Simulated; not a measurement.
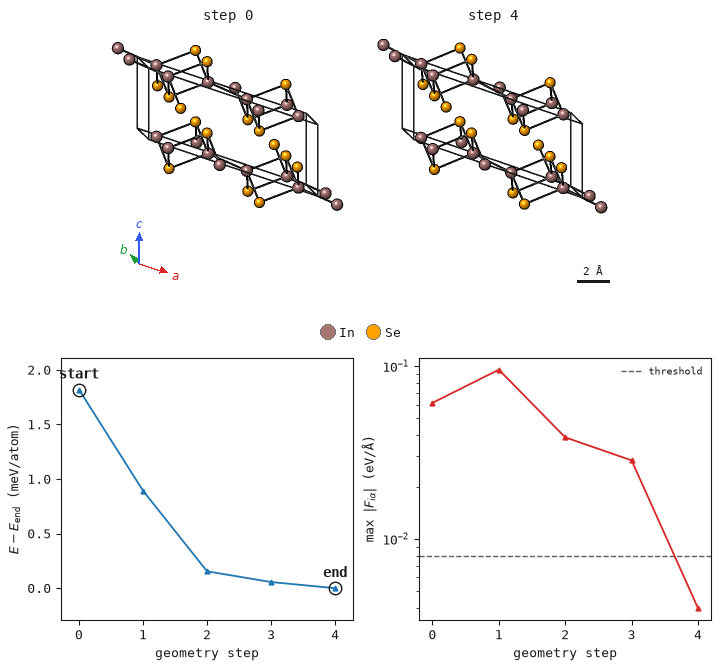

First and last geometry of a relaxation of crystalline InSe (set up in C2/m), with the history of the run. Style: ball-and-stick. Shown: the cell of the calculation, slightly off an axis.

Case: biaxial strain in the a-b plane of -1.5 %; c and atoms relaxed.

Level of theory: DFT PBEsol, scalar-relativistic, plane waves, PAW.

The input:
```yaml
crystal:
  lattice:
    - [11.5736098744, 0.0, 0.0]
    - [0.0, 4.0488902494, 0.0]
    - [-1.5848338921, 0.0, 4.3090778684]
  atoms:
    - { symbol: In, position: [0.3858026588, 0.5, 0.0290539274] }
    - { symbol: In, position: [0.1141973412, 0.0, 0.9709460726] }
    - { symbol: In, position: [0.8858026588, 0.0, 0.0290539274] }
    - { symbol: In, position: [0.6141973412, 0.5, 0.9709460726] }
    - { symbol: Se, position: [0.1547212218, 0.5, 0.6374867842] }
    - { symbol: Se, position: [0.3452787782, 0.0, 0.3625132158] }
    - { symbol: Se, position: [0.6547212218, 0.0, 0.6374867842] }
    - { symbol: Se, position: [0.8452787782, 0.5, 0.3625132158] }
basis:
  ecutwfc: 420
kpoints:
  mp_grid: { grid: [4, 8, 6] }
hamiltonian:
  xc: pbesol
scf:
  occupations: { method: gaussian, width: 0.02 }
output:
  forces: true
  stress: true
  eigenvalues: true
  write_density: true
  write_potential: true
  elf: true
  volumetric_format: npy
relax:
  adjacent_minimum: "off"
  f_tol: 0.008
  max_steps: 40
  cell: { stress_tol: 0.015, fix: [a, b, gamma] }
```

Launched with:
```bash
dft run input.yaml --threads 1 --pin off --max-ram 2560MiB --backend cpu --events-out ev --progress --plain --runs-dir out
```

**Did the run converge, and what did it change?**

The run was cut off at its time limit before the relaxation converged, so the last structure is only a point on the way. Over 4 geometry steps the energy falls by 1.8 meV per atom. Largest force component: 0.061 eV/Å at the start, 0.004 eV/Å at the end. The pressure goes from 1.53 to 0.60 GPa. The largest moves relative to the cell, 0.058 Å, are those of In1, In2, In3 and In4. In2 goes in a general direction near −c. Largest moves by element: In 0.058 Å, Se 0.030 Å. The drawn cell changes as follows: a unchanged at 11.574 Å, b unchanged at 4.049 Å, c 4.591 → 4.733 Å (+3.1 %), β 110.2° → 110.6°; the volume changes by +2.8 %. Near-neighbour distances that change, for instance: In1–In4 2.747 → 2.769 Å, In1–Se5 2.658 → 2.672 Å. Among the angles between lasting bonds that change: In4–In1–Se5 135.4° → 130.6°, In4–In1–Se6 114.8° → 117.3°. The space group stays C2/m (No. 12). Cost: 11 min on 1 thread of Intel(R) Xeon(R) Processor @ 2.50GHz (Skylake/Cascade Lake) (shared host), peak memory 0.97 GiB.

```tsv
step	E − E(0), meV/atom	largest force component, eV/Å	pressure, GPa	volume, Å³/atom
0	0.00	0.0613	1.53	25.241
1	-0.93	0.0955	0.66	25.608
2	-1.67	0.0387	0.64	25.873
3	-1.76	0.0285	0.61	25.966
4	-1.82	0.0040	0.60	25.955
```

Limits of the set-up: without a dispersion correction the spacing of layers or molecules that only dispersion holds together is unreliable.
